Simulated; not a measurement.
Consider TaN.

Input file:

```
crystal:
  lattice:
    - [5.2047899064, 0.0, 0.0]
    - [-2.6023949532, 4.5074802803, 0.0]
    - [0.0, 0.0, 2.9035793999]
  atoms:
    - { symbol: Ta, position: [0.0, 0.0, 0.0] }
    - { symbol: Ta, position: [0.3333333333, 0.6666666667, 0.5] }
    - { symbol: Ta, position: [0.6666666667, 0.3333333333, 0.5] }
    - { symbol: "N", position: [0.5, 0.0, 0.0] }
    - { symbol: "N", position: [0.5, 0.5, 0.0] }
    - { symbol: "N", position: [0.0, 0.5, 0.0] }
basis:
  ecutwfc: 420
kpoints:
  mp_grid: { grid: [12, 12, 12] }
  band_path:
    path:
      - [[0.0, 0.0, 0.0], [0.5, 0.0, 0.0], [0.33333333, 0.33333333, 0.0], [0.0, 0.0, 0.0], [0.0, 0.0, 0.5], [0.5, 0.0, 0.5], [0.33333333, 0.33333333, 0.5], [0.0, 0.0, 0.5]]
      - [[0.5, 0.0, 0.5], [0.5, 0.0, 0.0]]
      - [[0.33333333, 0.33333333, 0.5], [0.33333333, 0.33333333, 0.0]]
    npoints: 14
hamiltonian:
  xc: pbesol
scf:
  occupations: { method: gaussian, width: 0.1 }
  n_extra_bands: 15
output:
  forces: true
  stress: true
  eigenvalues: true
  populations: true
  dos: { projected: true, de: 0.02, nscf_kmesh: { grid: [18, 18, 18] } }
  bader: true
  write_density: true
  write_potential: true
  elf: true
  volumetric_format: npy
```

Run with:

```sh
dft run input.yaml --threads 1 --pin off --max-ram 2560MiB --backend cpu --events-out ev --progress --plain --runs-dir out
```

Below, planes, directions and counts refer to the conventional cell (a = 5.20 Å, b = 5.20 Å, c = 2.90 Å, α = 90.00°, β = 90.00°, γ = 120.00°).

Space group P6/mmm.

Method: DFT PBEsol, scalar-relativistic, plane waves, PAW.

What will maps of the valence pseudo-density and electron localisation function show?

Ta–Ta (2.90 Å): the density is about 0.34 e/Å³ at the midpoint; the ELF is about 0.40 at the midpoint.
Bader's partition of the density gives Ta +0.79 to +2.11 and N −1.67 e.

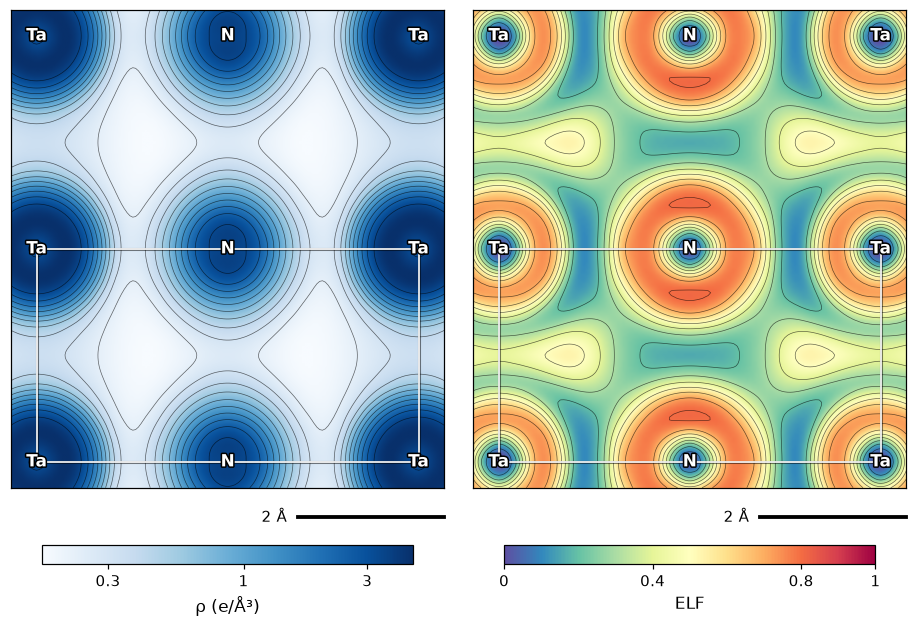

Computed valence pseudo-density and electron localisation function on the (010) plane of the conventional cell, in this order. 

Core electrons are frozen (PAW), and the valence fields are smoothed inside the atomic spheres.

Cost: the PBEsol single point behind this (6 atoms in its input) took 78 s on one thread of AMD EPYC 9R45 (Zen 5), with a peak memory of 0.87 GiB. The host was shared, and the program was a development build.
